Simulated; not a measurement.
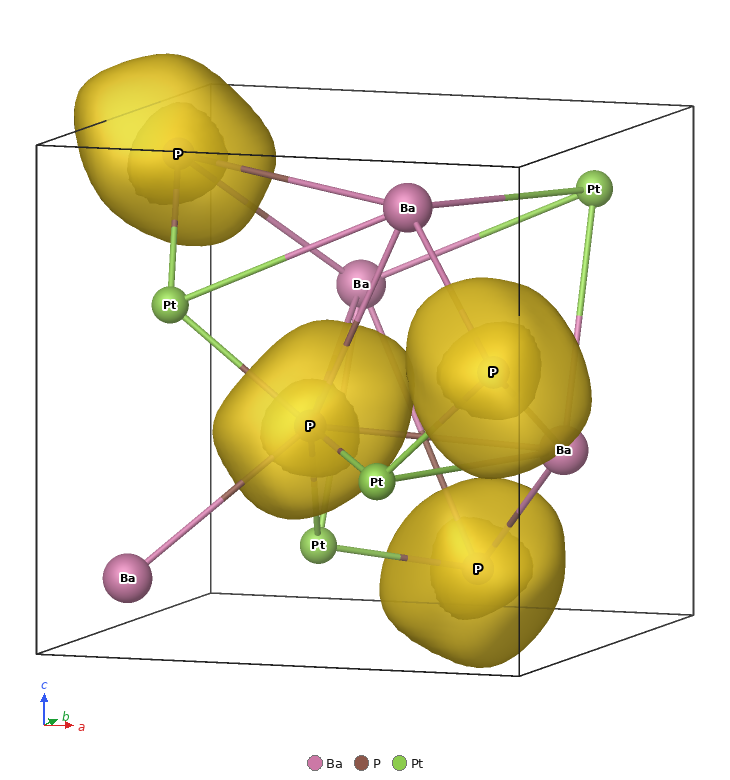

*BaPPt. Isosurface of the electron localisation function at 0.6 (yellow), seen slightly off an axis. Core shells and regions of very low density are left out. Sticks mark near contacts.*

Space group P2₁3; a cell that goes back to a database of computed crystals (as listed there, or changed since), not necessarily the ambient phase.

All numbers below come from DFT LDA, scalar-relativistic, plane waves, PAW.

In a PAW calculation such maps are meaningful between the atoms, not at the nuclei.

```xyz
12
Lattice="6.4539 0.0000 0.0000 0.0000 6.4539 0.0000 0.0000 0.0000 6.4539" Properties=species:S:1:pos:R:3 pbc="T T T"
Ba    4.1212    2.3328    5.5597
Ba    2.3328    5.5597    4.1212
Ba    0.8942    0.8942    0.8942
Ba    5.5597    4.1212    2.3328
P     3.7648    5.9161    0.5378
P     0.5378    3.7648    5.9161
P     5.9161    0.5378    3.7648
P     2.6892    2.6892    2.6892
Pt    0.9738    2.2532    4.2007
Pt    4.2007    0.9738    2.2532
Pt    5.4802    5.4802    5.4802
Pt    2.2532    4.2007    0.9738
```

Q: What do the ELF domains correspond to?

A: The surface consists of four regions wrapped around P (the valence shell of each), counted in one cell of 12 atoms. Any copies at cell faces, edges or corners count once.

Values along some short contacts:
P–Pt (2.33 Å): the ELF peaks at about 0.80 in the valence shell of P, 0.8 Å from its nucleus, and is about 0.45 at the midpoint. Ba–P (3.11 Å): the ELF peaks at about 0.75 in the valence shell of P, 0.9 Å from its nucleus, and drops to about 0.15 between the two atoms; no shared electron pair shows on this line.

Q: Metal or insulator at this level of theory?

A: It is gapless in this calculation (a metal or semimetal).

Time and hardware: the LDA cell relaxation behind this (12 atoms in its input) took 3.2 min of wall time on 4 threads of Arm Neoverse N1, with a peak memory of 1 GiB. The command was `dft run input.yaml --threads 4 --pin off --max-ram 10240MiB --backend cpu --events-out ev --progress --plain --runs-dir out`. The host was shared, and the program was a development build.
